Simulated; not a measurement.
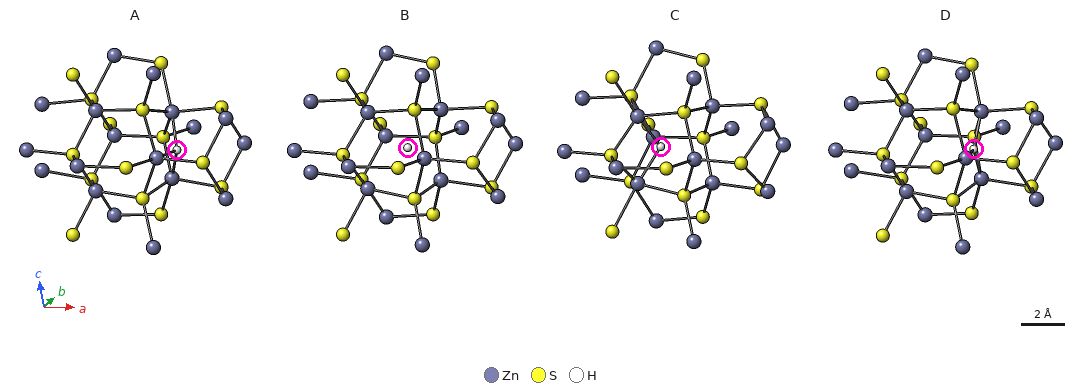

4 geometries from a converged minimum-energy path of a defect cell of composition Zn6HS6 (cell charge −1) (13 atoms in the cell), shuffled. A ball-and-stick model of the atoms within 5.8 Å of the middle of the path, seen slightly off an axis. The moving atom is ringed, with any periodic copies. Bonds to atoms that aren't drawn are left out.

Method: DFT PBE, scalar-relativistic, plane waves, PAW. Settings: plane-wave cutoff 420 eV; k-point mesh 2 × 2 × 2; Gaussian smearing 0.02 eV; 5 movable images; climbing image.

Which of them lies highest in energy?

Answer. B. In order along the path, whose images run from 0 to 6: A (image 0, 0.00 eV), D (image 1, +0.19 eV), B (image 3, +0.95 eV), C (image 5, +0.19 eV). The H atom travels furthest, 3.15 Å from end to end, along −a, on a straight line. At the highest image its nearest neighbour (Zn) is 2.38 Å away, against 1.90 Å at the start, and the surrounding atoms stand up to 0.15 Å off the mean of their end positions.

Limits of the set-up: the periodic images lie only 6.3 Å apart, so the values are limited by the cell's size; the cell is charged, on a uniform background, and energies carry no finite-size correction.

A run of the PBE path search behind this (13 atoms in its input) took 1.7 min on 4 threads of Arm Neoverse V1, with a peak memory of 1.3 GiB. The command was `dft run input.yaml --threads 4 --pin off --max-ram 10240MiB --backend cpu --events-out ev --progress --plain --runs-dir out`. The host was shared, so the time is rough. The program was a development build.
